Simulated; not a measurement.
**Geometry relaxation, with input and output: SiC**

SiC (P6₃mc, 4 atoms in the cell), computed with DFT PBE, scalar-relativistic, plane waves, PAW, no spin polarisation.

The structure derives from an entry of the Crystallography Open Database. Figures and captions count atoms from 1; the log counts them from 0 in places.

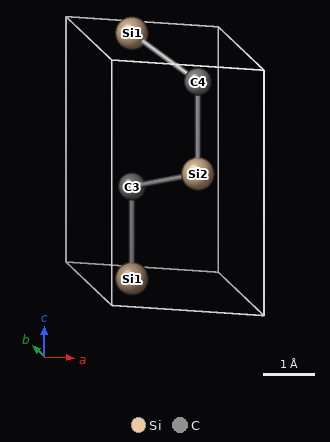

Fig. 1: The starting structure (ball-and-stick view of the cell of the calculation, seen at an oblique angle; atoms are numbered from 1 in the order of the input). Near neighbours in the crystal (not all of them lie inside the picture): Si has 4 C at 1.91 to 1.93 Å; C has 4 Si at 1.91 to 1.93 Å.

Results in brief

- outcome: converged
- space group (tolerance 0.01 Å): P6₃mc (186)
- electrons treated: 16
- free energy: −1774.2853 eV
- Fermi energy: 10.247 eV
- gap on the k-point mesh: 2.35 eV
- pressure: −5.93 GPa
- final volume: 43.27 Å³
- largest force (length of the vector) at the end: 0.006 eV/Å
- final cell: a = 3.122 Å, b = 3.122 Å, c = 5.126 Å, α = 90.00°, β = 90.00°, γ = 120.00°
- hardware: 1 thread of Arm Neoverse V2, 24 GiB of memory available, shared host
- wall time: 11 s
- peak memory: 0.34 GiB

Remarks

The cell is under a tension of 5.9 GPa at this level, so it is not at its volume of zero pressure.

Input
```yaml
crystal:
  lattice:
    - [3.1226024417, 0.0, 0.0]
    - [-1.5613012209, 2.7042530404, 0.0]
    - [0.0, 0.0, 5.1240033597]
  atoms:
    - { symbol: Si, position: [0.3333333333, 0.6666666667, 0.0045636683] }
    - { symbol: Si, position: [0.6666666667, 0.3333333333, 0.5045636683] }
    - { symbol: C, position: [0.3333333333, 0.6666666667, 0.3804363317] }
    - { symbol: C, position: [0.6666666667, 0.3333333333, 0.8804363317] }
basis:
  ecutwfc: 420
kpoints:
  mp_grid: { grid: [12, 12, 6] }
hamiltonian:
  xc: pbe
scf:
  occupations: { method: gaussian, width: 0.02 }
output:
  forces: true
  stress: true
  eigenvalues: true
relax:
  adjacent_minimum: "off"
  f_tol: 0.01
  max_steps: 30
  cell: { stress_tol: 0.1, fix: [volume] }
```

Launch command:
```bash
dft run input.yaml --threads 1 --pin off --max-ram 2560MiB --backend cpu --events-out ev --progress --plain --runs-dir out
```

The program's output
```
Engine: dft, aarch64-unknown-linux-gnu
Pseudopotentials: kind: paw
Pseudopotential: Si, paw, valence charge 4, recommended cutoff 420 eV (normal), Si.paw
Pseudopotential: C, paw, valence charge 4, recommended cutoff 420 eV (normal), C.paw
Functional definition: PBE
  parameter kappa = 0.804
  parameter beta = 0.06672455060314922
  exchange = pbe_x(kappa = kappa, mu = beta*pi^2/3)
  correlation = pbe_c(beta = beta)
Crystal: 4 atoms, lattice volume = 43.269 Å³
Basis set: ecut = 420 eV, 833 PW (Γ), exchange–correlation on 48×48×72 points (8 copies of the dense FFT grid, shifted against one another)
Bands: 12, of which v1, the nominal top of the filled ones, is band 8 counted from 1 (7 counted from 0)
Symmetry: 12 space group operations
Space group: P63mc (ITA 186), of the structure as read, at distance tolerance 3.5e-5 Å
k-points: 76 of 864 (time reversal used)
Non-local potential: Si, projectors of the file, l = 0: 2, l = 1: 2, l = 2: 2
Non-local potential: C, projectors of the file, l = 0: 2, l = 1: 2, l = 2: 1
PAW form: soft (Blöchl's): semilocal exchange-correlation on the pseudo side does not see the compensation charge
PAW one-centre angular grid: Si, 110 points (default); XC on 64 Gauss nodes
PAW one-centre angular grid: C, 110 points (default); XC on 64 Gauss nodes
Initial density: superposition of atomic densities (neutral atoms: chi_scale 0, normalization atom), corrected by the library's trained network
Initial wavefunctions: pseudopotential atomic-orbital guess
Functional: x = pbe(κ = 0.804, μ = 0.2195149727645171), c = pbe(β = 0.06672455060314922)
SCF iter   1: F=—  HF=-1774.285591 eV  |F-HF|=—  |Δ(HF+E_count)|=         —  Δρ=2.83e-3  dr2=3.86e-3  ethr=1.77e-3  ⟨swp⟩=5.8  Hψ=6222  notcnv=0
preconditioner: auto → none  [insulator: Δε(μ)=2.328 eV  Ē_g=11.587 eV  σ=0.020 eV  W_gap=1.00  n_scr=2 (ndim 8)  ℏωp=22.6 eV  f_vac=0.000  D(μ)=0.00/eV (n_scr^D=0)  ε∞_Penn≈4.8]
SCF iter   2: F=—  HF=-1774.285267 eV  |F-HF|=—  |Δ(HF+E_count)|=   3.24e-4  Δρ=1.02e-3  dr2=3.15e-4  ethr=2.41e-5  ⟨swp⟩=2.6  Hψ=2418  notcnv=0
SCF iter   3: F=—  HF=-1774.285258 eV  |F-HF|=—  |Δ(HF+E_count)|=   8.87e-6  Δρ=4.10e-4  dr2=3.12e-5  ethr=1.97e-6  ⟨swp⟩=2.0  Hψ=1400  notcnv=0
SCF iter   4: F=—  HF=-1774.285252 eV  |F-HF|=—  |Δ(HF+E_count)|=   6.22e-6  Δρ=6.46e-5  dr2=8.83e-7  ethr=1.95e-7  ⟨swp⟩=2.5  Hψ=1513  notcnv=0
iter 5 did not close the SCF: its close was put off for the readings that it lacked (scf_convergence_deferred on its scf_iter line)
SCF iter   5: F=-1774.285253 eV  HF=-1774.285253 eV  |F-HF|=1.11e-8  |Δ(HF+E_count)|=   1.41e-6  Δρ=5.05e-6  dr2=4.55e-9  ethr=5.52e-9  ⟨swp⟩=2.0  Hψ=1475  notcnv=0
SCF iter   6: F=-1774.285253 eV  HF=-1774.285253 eV  |F-HF|=2.00e-10  |Δ(HF+E_count)|=   1.28e-8  Δρ=9.37e-7  dr2=2.66e-10  ethr=2.84e-11  ⟨swp⟩=1.8  Hψ=2852  notcnv=0
SCF 1 converged in 6 iterations: F = -1774.285253 eV  dr2 = 2.66e-10
  greatest PAW one-centre occupation: 0.640 electrons in one spin orbital (limit 2), on the C atom at site 3 (counted from 0), in its partial waves of l = 0
relax step   1: F+E_penalty+E_count = -1774.28525297 eV  Δ(F+E_penalty+E_count) = +0.000e0 eV  max|allowed force component| = 3.099e-3 eV/Å  Δτ_max = 0.0000 Å  P = -5.936 GPa  Ω = 43.269 Å³  fix = [volume]  reactions: volume -5.936 GPa  (6 SCF iters, dr2 threshold 1.00e-7 eV, accepted)
Initial density: handed on by an earlier stage of this run
Initial wavefunctions: those handed on with the density
iter 1 solved again at ethr=5.27e-9 eV; its pass at ethr=3.10e-3 eV (dr2=8.43e-7 eV) is discarded
SCF iter   1: F=—  HF=-1774.285312 eV  |F-HF|=—  |Δ(HF+E_count)|=         —  Δρ=6.04e-5  dr2=1.21e-6  ethr=5.27e-9  ⟨swp⟩=2.1  Hψ=6228  notcnv=0
preconditioner: auto → none  [insulator: Δε(μ)=2.355 eV  Ē_g=11.599 eV  σ=0.020 eV  W_gap=1.00  n_scr=2 (ndim 8)  ℏωp=22.6 eV  f_vac=0.000  D(μ)=0.00/eV (n_scr^D=0)  ε∞_Penn≈4.8]
SCF iter   2: F=—  HF=-1774.285257 eV  |F-HF|=—  |Δ(HF+E_count)|=   5.53e-5  Δρ=2.51e-5  dr2=1.44e-7  ethr=5.27e-9  ⟨swp⟩=2.2  Hψ=1519  notcnv=0
SCF iter   3: F=-1774.285257 eV  HF=-1774.285257 eV  |F-HF|=1.72e-9  |Δ(HF+E_count)|=   1.64e-8  Δρ=4.19e-6  dr2=2.11e-9  ethr=2.54e-10  ⟨swp⟩=4.2  Hψ=3065  notcnv=0
SCF 2 converged in 3 iterations: F = -1774.285257 eV  dr2 = 2.11e-9
relax step   2: F+E_penalty+E_count = -1774.28525674 eV  Δ(F+E_penalty+E_count) = -3.765e-6 eV  max|allowed force component| = 5.774e-3 eV/Å  Δτ_max = 0.0002 Å  P = -5.935 GPa  Ω = 43.269 Å³  energy of the carried Pulay correction = -4.096e-7 eV  fix = [volume]  reactions: volume -5.935 GPa  (3 SCF iters, dr2 threshold 4.07e-8 eV, accepted)
Initial wavefunctions: pseudopotential atomic-orbital guess (no wavefunctions were taken with the density)
iter 1 solved again at ethr=5.48e-8 eV; its pass at ethr=3.10e-3 eV (dr2=8.76e-6 eV) is discarded
SCF iter   1: F=—  HF=-1774.285308 eV  |F-HF|=—  |Δ(HF+E_count)|=         —  Δρ=6.01e-6  dr2=5.70e-9  ethr=5.48e-8  ⟨swp⟩=3.2  Hψ=8814  notcnv=0
SCF iter   2: F=—  HF=-1774.285255 eV  |F-HF|=—  |Δ(HF+E_count)|=   5.31e-5  Δρ=3.64e-6  dr2=2.68e-9  ethr=3.56e-11  ⟨swp⟩=3.1  Hψ=1999  notcnv=0
SCF iter   3: F=—  HF=-1774.285255 eV  |F-HF|=—  |Δ(HF+E_count)|=  2.82e-11  Δρ=2.28e-6  dr2=7.84e-10  ethr=1.67e-11  ⟨swp⟩=2.0  Hψ=1373  notcnv=0
SCF iter   4: F=-1774.285255 eV  HF=-1774.285255 eV  |F-HF|=8.30e-11  |Δ(HF+E_count)|=  3.65e-10  Δρ=5.74e-7  dr2=1.33e-10  ethr=1.00e-12  ⟨swp⟩=3.0  Hψ=3576  notcnv=0
SCF 3 converged in 4 iterations: F = -1774.285255 eV  dr2 = 1.33e-10
relax step   3: F+E_penalty+E_count = -1774.28525483 eV  Δ(F+E_penalty+E_count) = +1.913e-6 eV  max|allowed force component| = 5.761e-3 eV/Å  Δτ_max = 0.0000 Å  P = -5.935 GPa  Ω = 43.269 Å³  fix = [volume]  reactions: volume -5.935 GPa  stress off target by 9.70e-3 GPa on what of the cell is left free  SCF on the basis re-selected at this cell (its energy is not comparable with the rows above)  (4 SCF iters)
```

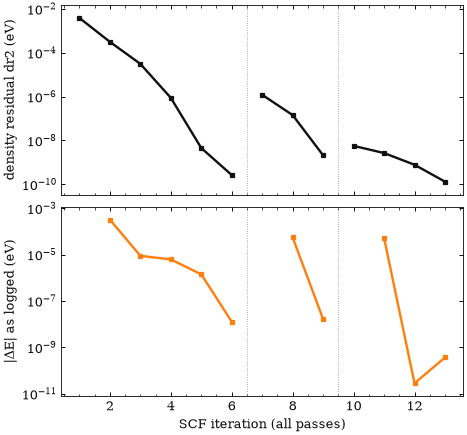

Fig. 2: Convergence of the self-consistent field: density residual dr2 and size of the energy change against the SCF iteration. The dotted lines part the SCF passes of the relaxation: geometry steps, rejected trials and re-solves on a re-selected basis. The passes take 6, 3 and 4 iterations.

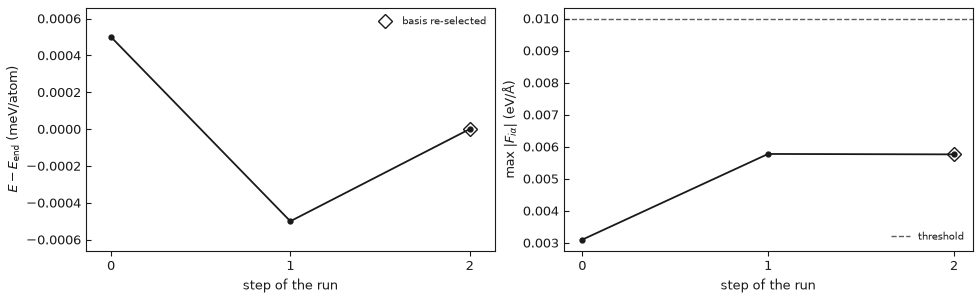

Fig. 3: Progress of the relaxation, step by step (the first geometry is step 0 here and step 1 in the log). Over 1 geometry step the energy falls by next to nothing (0.0 meV per atom). Largest force component: 0.0031 eV/Å at the start, 0.0058 eV/Å at the end. The pressure goes from −5.94 to −5.93 GPa. No atom moves by more than 0.005 Å relative to the cell. The space group stays P6_3mc (No. 186). A last SCF at the same geometry on a re-selected plane-wave basis shifts the energy by +0.0 meV per atom. (Atoms are counted from 1 in the order of the input.)

```
basis re-selected at this cell: Δ(F+E_penalty+E_count) = +1.913e-6 eV, ΔP = +0.000 GPa vs the last step (what re-selecting the basis moved, of the pressure what is left beyond the Pulay correction that the steps carried, after the strain that the cell walked since its last selection, with what the two solves' SCF thresholds leave and, on support functions, any second-order correction that the steps lacked; it is no measure of the basis error at this ecutwfc). This SCF's stress stands 9.70e-3 GPa from its target on what of the cell is left free (relax.cell.stress_tol is 1.00e-1 GPa) and its largest allowed force component is 5.76e-3 eV/Å (relax.f_tol is 1.00e-2 eV/Å): within both
SCF converged after 4 iterations
Free energy (F): -1774.285255 eV
Harris-Foulkes:  -1774.285255 eV  (|F-HF|=8.30e-11)
Internal energy: -1774.285255 eV  (E = F + TS)
E sigma→0 (E₀):  -1774.285255 eV
Fermi energy:    10.246538 eV
--- Per-component energies (eV) ---
  E_band       = 50.473901
  E_kinetic    = 266.845583
  E_local      = -216.003298  (includes V_loc(G=0)·N_el)
  E_nonlocal   = 102.583159
  E_hartree    = 65.909939
  E_xc         = -209.502877
  E_vxc        = -216.783177  (∫ρ·V_xc dr)
  E_paw        = -1223.754121  (= ΣΔE_a)
  E_vpaw       = -17.988418  (= ΣTr[D̂ρ^β])
  E_aug_tail   = 0.000023  (compensation charges beyond the density's cutoff)
  E_ewald      = -560.363663
  E_smearing   = -0.000000  (= −TS)
  E_closure    = 0.000000  (closes the sum)
  Σ components = -1774.285255   (vs F -1774.285255, Δ=0.00e0)
--- Forces (eV/Å), atoms counted from 1 ---
  atom   1  Si    -0.00000000    -0.00000000    -0.00576030
  atom   2  Si     0.00000000     0.00000000    -0.00576030
  atom   3  C      0.00000000    -0.00000000     0.00576187
  atom   4  C      0.00000000     0.00000000     0.00576187
  max |Σ_I F_I| component: 3.14e-6 eV/Å
--- Stress (GPa, compression-positive) ---
       -5.929719      -0.000000       0.000000
        0.000000      -5.929719       0.000000
        0.000000       0.000000      -5.944276
  P = ⅓ Tr σ = -5.9346 GPa (-59.346 kbar)
--- Band table (eV; the first three rows and the last of 76) ---
  k-point 0: bands = ["-6.1447", "-2.7452", "0.6245", "7.7770", "7.7770", "8.9590", "9.0691", "9.0691", "13.4998", "14.7773", "15.4789", "15.4789"]
  k-point 1: bands = ["-6.0138", "-3.2503", "1.3440", "7.8510", "7.8510", "8.2237", "8.9677", "8.9677", "13.6243", "15.3245", "15.5335", "15.5335"]
  k-point 2: bands = ["-5.6252", "-4.1598", "2.8824", "6.5934", "8.0615", "8.0615", "8.7031", "8.7031", "13.9920", "15.3157", "15.7492", "15.7492"]
  k-point 75: bands = ["-1.5621", "-1.5621", "1.4584", "1.4584", "3.6549", "3.6549", "7.3585", "7.3585", "13.9161", "13.9161", "15.0040", "15.0040"]
--- Relaxed structure (2 steps of the walk, 2 accepted, 1 SCFs on fresh bases) ---
  F+E_penalty+E_count = -1774.28525483 eV   max|allowed force component| = 5.761e-3 eV/Å   (the final SCF, on the basis selected at the relaxed cell)
  cell:  # Å, volume = 43.2687 Å³
    - [3.122109639193016, 2.8862975709572832e-11, 7.137642574991721e-36]
    - [-1.561054819621504, 2.7038262609269883, 5.7032484019327284e-36]
    - [1.1712443456103282e-35, 1.7568665184154925e-35, 5.125621061309595]
  atoms:
    - { symbol: Si, position: [0.3333333333333333, 0.6666666666666667, 0.004600022281283714] }
    - { symbol: Si, position: [0.6666666666666666, 0.3333333333333333, 0.5046000222812838] }
    - { symbol: C, position: [0.3333333333333333, 0.6666666666666667, 0.3803999777187163] }
    - { symbol: C, position: [0.6666666666666666, 0.3333333333333333, 0.8803999777187163] }
```

Trajectory as extended XYZ (Å, eV, eV/Å), 3 frames, from step=1 to step=3
```
4
Lattice="3.1226 0.0000 0.0000 -1.5613 2.7043 0.0000 0.0000 0.0000 5.1240" Properties=species:S:1:pos:R:3:forces:R:3 step=1 energy=-1774.28525 pressure_GPa=-5.94
Si    0.0000    1.8028    0.0234    0.0000   0.0000  -0.0031
Si    1.5613    0.9014    2.5854    0.0000   0.0000  -0.0031
C     0.0000    1.8028    1.9494    0.0000   0.0000   0.0031
C     1.5613    0.9014    4.5114    0.0000   0.0000   0.0031
4
Lattice="3.1221 0.0000 0.0000 -1.5611 2.7038 0.0000 0.0000 0.0000 5.1256" Properties=species:S:1:pos:R:3:forces:R:3 step=2 energy=-1774.28526 pressure_GPa=-5.93
Si    0.0000    1.8026    0.0236    0.0000   0.0000  -0.0058
Si    1.5611    0.9013    2.5864    0.0000   0.0000  -0.0058
C     0.0000    1.8026    1.9498    0.0000   0.0000   0.0058
C     1.5611    0.9013    4.5126    0.0000   0.0000   0.0058
4
Lattice="3.1221 0.0000 0.0000 -1.5611 2.7038 0.0000 0.0000 0.0000 5.1256" Properties=species:S:1:pos:R:3:forces:R:3 step=3 energy=-1774.28526 pressure_GPa=-5.93
Si    0.0000    1.8026    0.0236    0.0000   0.0000  -0.0058
Si    1.5611    0.9013    2.5864    0.0000   0.0000  -0.0058
C     0.0000    1.8026    1.9498    0.0000   0.0000   0.0058
C     1.5611    0.9013    4.5126    0.0000   0.0000   0.0058
```

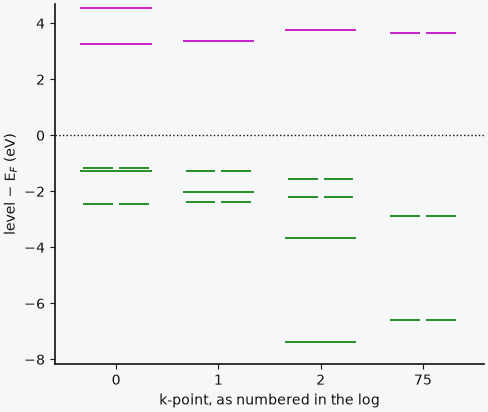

Fig. 4: Kohn–Sham levels near the Fermi level (dotted) at the few k-points that the log prints; levels within 0.02 eV of each other stand side by side. Among these points the highest filled and lowest empty levels are 4.43 eV apart; the gap on the full mesh, 2.35 eV, has an edge at a point that isn't printed.
